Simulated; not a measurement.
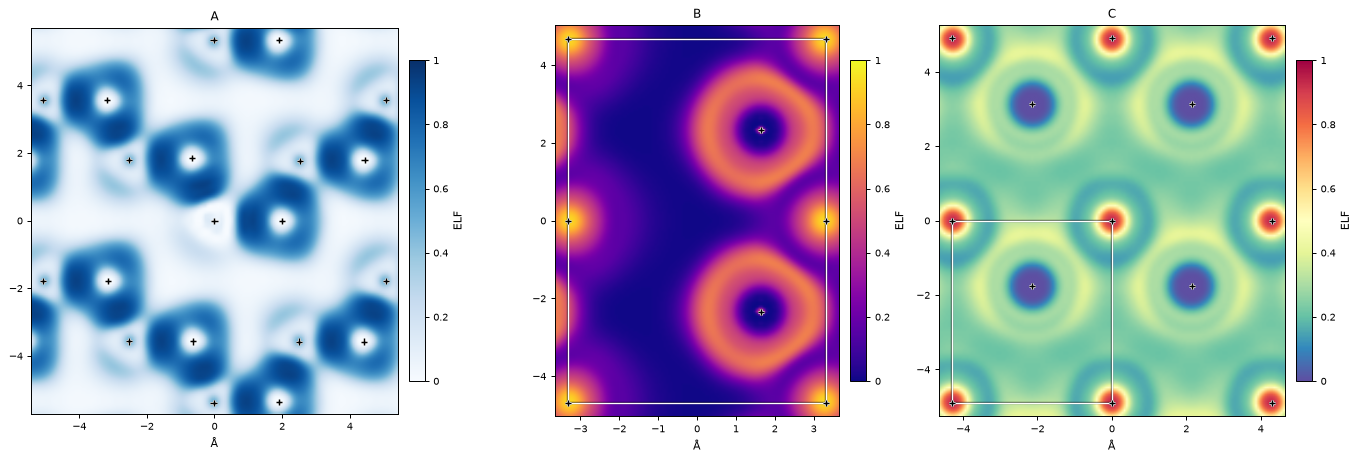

The electron localisation function of 3 systems, each on a plane through atoms (crosses mark nuclei in the plane).

Theory: DFT PBE, scalar-relativistic, plane waves, PAW.

System 1: AlSi₁₅C₁₆ (cell charge −1, with a compensating background) (cell with a defect), the (110) plane of the calculation cell. 

System 2: CdTe, the (101) plane of the conventional cell. Space group F-43m; a cell that goes back to a database of computed crystals (as listed there, or changed since), not necessarily the ambient phase.

System 3: Cu₃Sn, the (010) plane of the conventional cell. Space group Pmmn; computed without spin polarisation.

Q: Match each panel to its system.

A: Panel A is system 1, AlSi₁₅C₁₆: the plane holds Al, Si and C. Si–C (1.87 Å): the ELF peaks at about 0.95 between the atoms, as expected for localised, covalent bonding. Panel B is system 2, CdTe: the plane holds Cd and Te. Cd–Te (2.87 Å): the ELF is about 0.50 at the midpoint and 0.15 at its lowest between the atoms. Panel C is system 3, Cu₃Sn: the plane holds Cu and Sn.

Wall-clock times: PBE single point (2 atoms), 6.6 s on 4 threads; PBE relaxation (32 atoms), 46 s on 4 threads; PBE cell relaxation (8 atoms), 14 min on 2 threads. They ran on Arm Neoverse N1. The times give a sense of scale, and aren't a controlled comparison. The hosts were shared with other jobs. The program was a development build.
